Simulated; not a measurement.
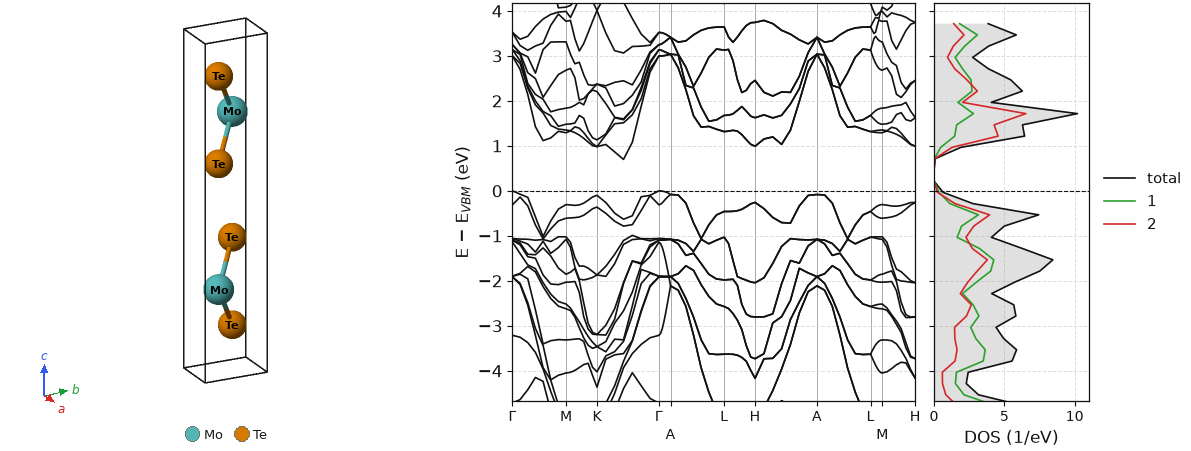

Band structure and density of states, beside the structure. Energies are counted from the top of the valence band. The path runs straight from each named point to the next. The partial curves are projected on Löwdin-orthogonalised atomic shells.

System: Te₂Mo, space group P6_3/mmc, 6 atoms in the cell, a database entry, rescaled; a = 3.49 Å, b = 3.49 Å, c = 13.84 Å, α = 90.00°, β = 90.00°, γ = 60.00°.

DFT with PBE, PAW plane waves, no spin polarisation, 12×12×2 k mesh, Fermi-Dirac smearing of 0.1 eV.

> Assign each number in the legend. The candidates: Mo 4d, Te 5p.

1 is Te 5p; 2 is Mo 4d.

> What does the band structure say about the gap?

The bands leave a gap. The gap along this path is 0.70 eV and indirect, from the valence-band top at Γ to the conduction-band bottom between K and Γ; the smallest direct gap is 1.08 eV, at K.

The atoms aren't at rest in this cell (largest force 0.6 eV/Å), so the relaxed material can differ. The cell is at 6 GPa in this functional. Spin-orbit coupling is left out, which matters for Te.

Timing: the run behind this (6 atoms in its input) needed 76 s (wall time) on one thread of Arm Neoverse V1, with a peak memory of 0.62 GiB. The command was `dft run input.yaml --threads 1 --pin off --max-ram 2560MiB --backend cpu --events-out ev --progress --plain --runs-dir out`. The host was shared, and the program was a development build.
